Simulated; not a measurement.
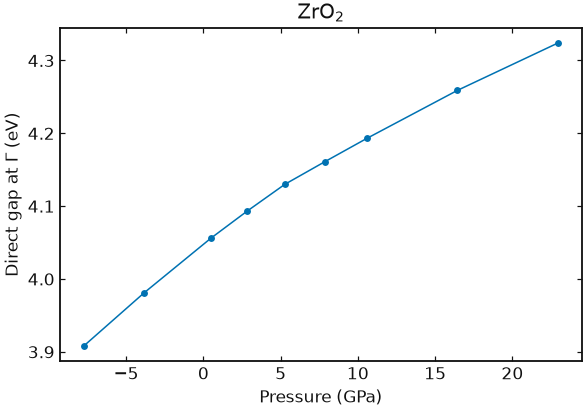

Direct gap at Γ.

System: ZrO2, space group P4_2/nmc, 6 atoms in the cell. The cell is scaled at fixed shape and fractional positions. At 11.16 Å³/atom, a = 3.596 Å, c = 5.177 Å (tetragonal axes). Computed with an electronic-structure code: PBE, built-in PAW set, no spin polarisation, no spin-orbit coupling, 6×6×4 k mesh, 420 eV cutoff, Fermi-Dirac smearing of 0.01 eV.

> How does this gap move from −7.7 GPa to 22.9 GPa?

Γ rises by 0.41 eV.

> What is the pressure coefficient?

A straight line through the points has a slope of +13 at Γ (meV per GPa). The points bend away from straight lines by up to 0.03 eV, so these are means over the range.

The values:
| pressure | Γ (eV) | volume (Å³/atom) |
| --- | --- | --- |
| −7.7 GPa | 3.91 | 11.83 |
| −3.8 GPa | 3.98 | 11.60 |
| 0.5 GPa | 4.06 | 11.38 |
| 2.8 GPa | 4.09 | 11.27 |
| 5.3 GPa | 4.13 | 11.16 |
| 7.9 GPa | 4.16 | 11.05 |
| 10.6 GPa | 4.19 | 10.93 |
| 16.4 GPa | 4.26 | 10.71 |
| 22.9 GPa | 4.32 | 10.49 |

The smallest gap over all k points computed is 3.83, 3.90, 3.97, 4.00, 4.03, 4.06, 4.09, 4.15 and 4.20 eV in turn; it lies up to 0.12 eV under the lowest value plotted. LDA, GGA and most meta-GGA functionals understate gaps. The usual form of ZrO2 is monoclinic.

Timing: 9 timed runs behind this (inputs of 6 atoms) took 2.5 to 18 s of wall time each (median 2.8 s), on 2 threads of Arm Neoverse V1 or Intel Xeon 6975P-C (Granite Rapids). Launch command: `dft run input.yaml --threads 2 --pin off --max-ram 6144MiB --backend cpu --events-out ev --progress --plain --runs-dir out`. The hosts were shared, so the times are rough. The program was a development build.
